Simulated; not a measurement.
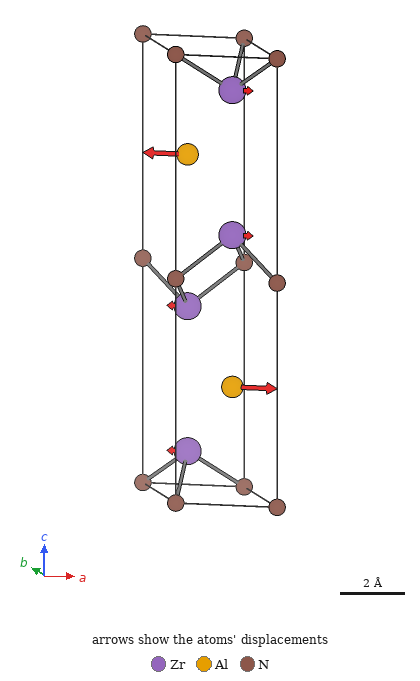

One vibrational mode of crystalline Zr2AlN at the zone centre. The red arrows give the relative displacements of the atoms. A ball-and-stick model of the cell of the calculation, seen slightly off an axis. Only the shorter bonds are drawn.

Computed with DFT PBE, scalar-relativistic, plane waves, PAW.

Input file:
```yaml
crystal:
  lattice:
    - [3.2523397072, 0.0, 0.0]
    - [-1.6261698536, 2.8166088082, 0.0]
    - [0.0, 0.0, 14.4249502392]
  atoms:
    - { symbol: Zr, position: [0.6666666667, 0.3333333333, 0.5884135018] }
    - { symbol: Zr, position: [0.3333333333, 0.6666666667, 0.0884135018] }
    - { symbol: Zr, position: [0.3333333333, 0.6666666667, 0.4115864982] }
    - { symbol: Zr, position: [0.6666666667, 0.3333333333, 0.9115864982] }
    - { symbol: Al, position: [0.6666666667, 0.3333333333, 0.25] }
    - { symbol: Al, position: [0.3333333333, 0.6666666667, 0.75] }
    - { symbol: "N", position: [0.0, 0.0, 0.5] }
    - { symbol: "N", position: [0.0, 0.0, 0.0] }
basis:
  ecutwfc: 420
kpoints:
  mp_grid: { grid: [12, 12, 4] }
hamiltonian:
  xc: pbe
scf:
  occupations: { method: fermi_dirac, width: 0.15 }
output:
  eigenvalues: true
phonons:
  method: dfpt
  eigenvectors: true
```

Command:
```bash
dft run input.yaml --threads 1 --pin off --max-ram 2560MiB --backend cpu --events-out ev --progress --plain --runs-dir out
```

The frequencies depend somewhat on the k-mesh and the smearing.

> What mode is this, and where does it lie in the spectrum?

This is the E₂g mode (doubly degenerate; one member of the set is drawn) at 177 cm⁻¹, optical level 6 of 13, counted from below (close levels taken together), Raman-active by symmetry. The N atoms stay at rest; atoms of one kind move against one another, with no net shift of any sublattice; the kinetic energy is shared as Al 65 %, Zr 35 %.

Limits of the set-up: without a dispersion correction the spacing of layers or molecules that only dispersion holds together is unreliable.

Time and hardware: a run of the PBE phonon calculation behind this needed 4.1 min of wall time on one thread of AMD EPYC 9R45 (Zen 5), with a peak memory of 1.6 GiB. The host was shared, and the program was a development build.
